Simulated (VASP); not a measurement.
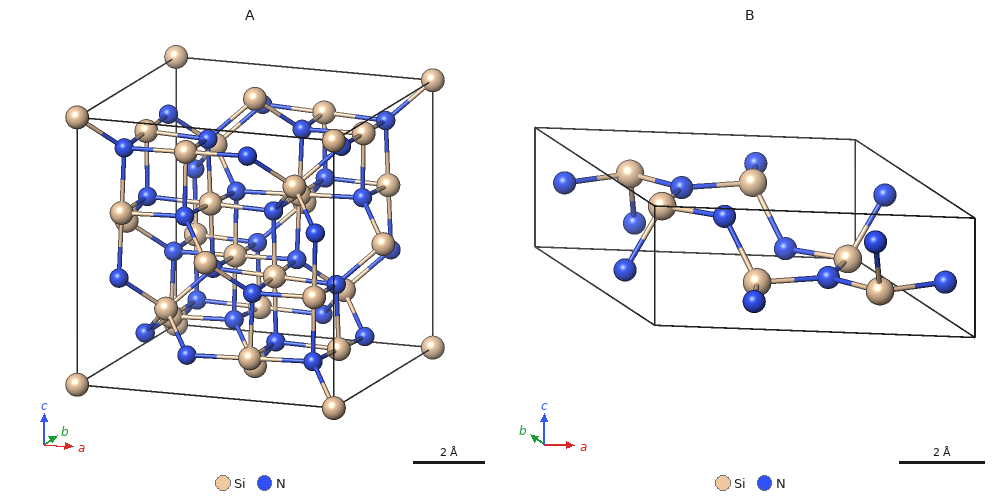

Two structures of Si3N4, each relaxed (cell and atoms) at zero pressure; conventional cells in solid outline, small ones repeated, each panel with its own scale. Alike in all runs: VASP 6.6.1; functional PBE; VASP's PAW PBE potentials, release 64 (Si, N); cutoff 600 eV; occupations gaussian, width 0.03 eV; no spin polarisation; no spin-orbit coupling. The k meshes have like spacings.

> Name the structure in each panel.

A: 56 atoms a cell on a face-centred cubic lattice, Fd-3m; B: 14 atoms a cell on a primitive hexagonal lattice, P6₃/m.

> Rank them by energy, lowest first.

B, then A (+147 meV/atom), static energies at zero smearing.

> Could pressure favour another of these structures?

A is denser (8.4 against 10.6 Å³/atom), so pressure favours it. Setting PΔV equal to ΔE at fixed volumes gives a first estimate of 11 GPa for the crossing; compression of both forms, other phases and heat would move it.

> Collect the results in a table.

| panel | space group | E − E(lowest) (meV/atom) | volume (Å³/atom) | gap (eV) |
| --- | --- | --- | --- | --- |
| B | P6₃/m | 0 | 10.6 | 4.28 |
| A | Fd-3m | 147 | 8.4 | 3.34 |

The starts are database entries or structure types tried for this composition, and the most stable form need not be among them. Gaps are the least found on the k-mesh, which misses some points of high symmetry; where the band edges lie there, the true gap is smaller, at times by an eV.

Caveat: semilocal functionals give gaps below the measured ones.

Run times: of two timed runs behind this (PBE cell relaxation; inputs of 14 atoms), the shorter took 87 s of wall time and the longer 4.4 min, on 4 MPI ranks of AMD EPYC 7R13 (Zen 3) or AMD EPYC 9R45 (Zen 5). Launch command: `mpirun -np 4 vasp_std > vasp.out`. The hosts were shared with other jobs, which can slow a run.
